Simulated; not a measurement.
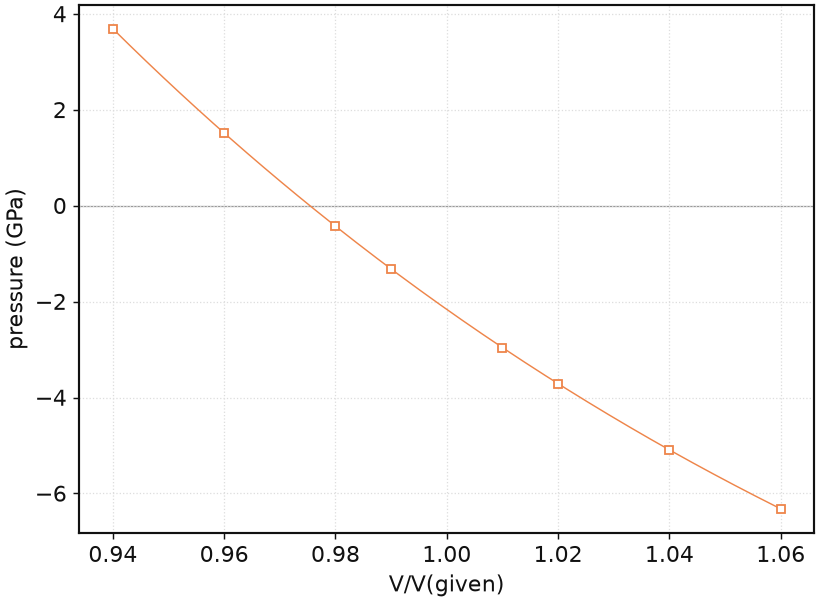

The figure shows the pressure against V/V(given).

How it was computed, with an electronic-structure code: periodic Kohn-Sham DFT of a crystal at fixed atoms, scaled to the stated factor times the given cell; pressure positive in compression, energy less spherical unpolarised free atoms. Level: PBEsol.

### For which of these solids was it computed?
A. BaTiO₃, P4mm (No. 99), 12.9 Å³/atom
B. BaS, Fm-3m (No. 225), 32.6 Å³/atom
C. ScAg, Pm-3m (No. 221), 19.9 Å³/atom

C, ScAg: pressure from −6.3 GPa to 3.7 GPa. The others give: BaTiO₃, pressure from −9.4 GPa to 7.9 GPa; BaS, pressure from −2.946 GPa to 0.698 GPa.

For BaS, limits of the calculation: no spin-orbit coupling on heavy atoms.

For BaTiO₃, limits of the calculation: PAW files made with PBE; field gradient without spin-orbit coupling on heavy atoms; no spin-orbit coupling on heavy atoms; the atomic fractions, and in a volume scan the shape, are frozen while scaling, which makes layered, chain and framework solids too stiff.

For ScAg, limits of the calculation: PAW files made with PBE.

Cost: 19 timed runs behind this (inputs of 2 to 5 atoms) took 3.8 to 25 s of wall time each (median 4.6 s), on 1 to 2 threads of Arm Neoverse V1 or Arm Neoverse V2. The hosts were shared, and the program was a development build.
